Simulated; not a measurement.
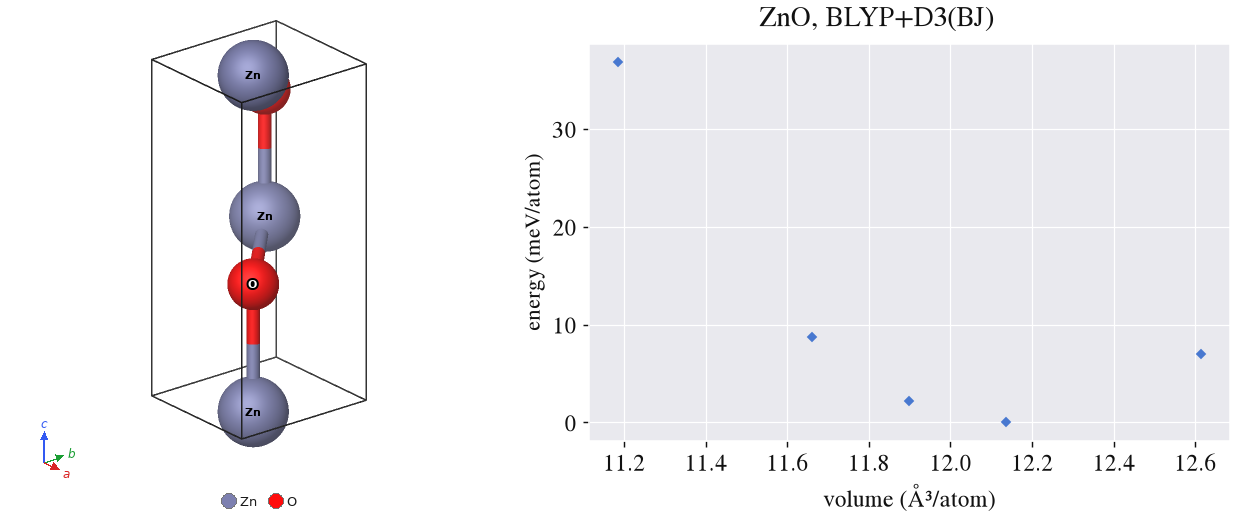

The picture above shows the energy against volume for ZnO, space group P6_3mc (No. 186). The conventional cell is drawn beside the plot.

Cell as given: a = 3.249 Å, b = 3.249 Å, c = 5.206 Å, α = 90.00°, β = 90.00°, γ = 120.00°; 4 atoms.

How it was computed, with an electronic-structure code: plane-wave DFT, no spin polarisation; energies at scaled volumes of the given cell, shape and fractions fixed, counted from the fit's minimum, third-order Birch-Murnaghan fit. Level: BLYP with D3(BJ).

- k mesh: 9×9×5
- occupations: Fermi–Dirac
- smearing width: 0.05 eV
- potentials: built-in PAW
- wave cutoff: 420 eV
- density cutoff: 1680 eV

The points at volume 11.42 Å³/atom and 12.38 Å³/atom are left out of the plot. What values does the calculation give there?

```
volume (Å³/atom)  energy (meV/atom)
           11.42              20.09
           12.38               1.74
```

Limits of the calculation: the functional was run on potentials made for another functional; the atomic fractions, and in a volume scan the shape, are frozen while scaling, which makes layered, chain and framework solids too stiff.

The BLYP+D3(BJ) equation of state behind this (4 atoms in its input) took 8.3 s on 2 threads of Intel Xeon 6975P-C (Granite Rapids). The host was shared, and the program was a development build.
